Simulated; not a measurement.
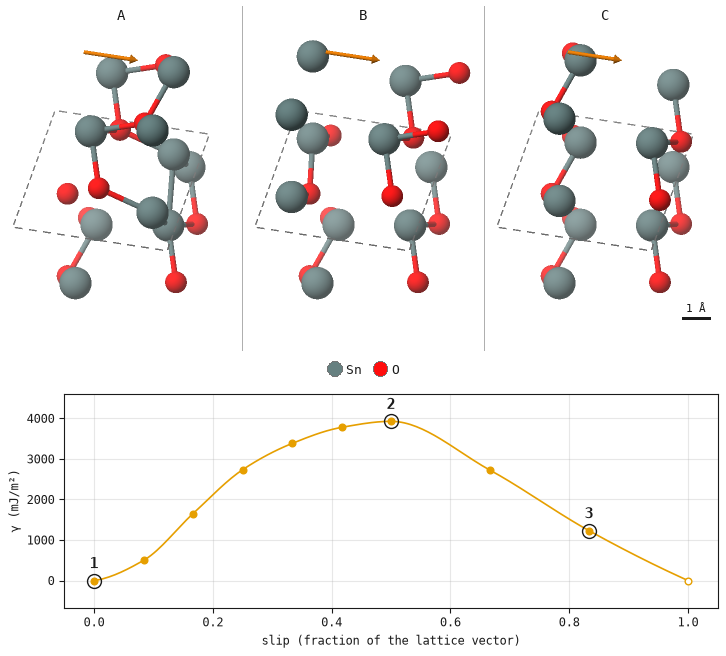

Energy scan for a crystal of SnO (Pmn2_1), in which the crystal above a cut along the (0 0 1) plane of the conventional cell (between a plane of O below and one of Sn above, 1.18 Å apart) is slid rigidly by fractions of an in-plane lattice vector 5.71 Å long (a generalised stacking fault). One cut stands in each cell, which starts 11.7 Å high; nothing is relaxed, and the dashed outline marks the cut, the arrow on top the direction of slip. The frames are shuffled; the numbered points of the plot belong to them. Hollow markers are points alike by symmetry, not computed again. Style: ball-and-stick. Shown: the layers on both sides of the cut, obliquely from above.

Computed with DFT PBEsol, scalar-relativistic, plane waves, PAW. (plane-wave cutoff 420 eV; k-point mesh 8 × 5 × 3; occupations gaussian; smearing width 0.05 eV; no spin polarisation). Energies (free energies at the smearing named) are counted from the relaxed crystal.

Question: Match the frames to the points.

Answer: Point 1 is frame C (the slip 0.00, 0 mJ/m²); 2 is frame A (the slip 0.50, 3927 mJ/m²); 3 is frame B (the slip 0.833, 1230 mJ/m²). The curve starts and ends at zero, since a full lattice vector restores the crystal. Its highest computed point is 3927 mJ/m² at slip 0.50. The points are too sparse to place its extrema closely. Relaxation across the fault would lower the values. The band gap on the mesh, 1.34 eV in the reference, closes at 0.417.

Limits of the set-up: without a dispersion correction the spacing of layers or molecules that only dispersion holds together is unreliable.

Timing: 9 of the runs behind this (PBEsol single point; inputs of 12 atoms) took 44 to 72 s of wall time each (median 54 s), on 2 threads of Intel Xeon at 2.5 GHz (Skylake/Cascade Lake). Launch command: `dft run input.yaml --threads 2 --pin off --max-ram 5120MiB --backend cpu --events-out ev --progress --plain --runs-dir out`. The hosts were shared, so the times are rough. The program was a development build.
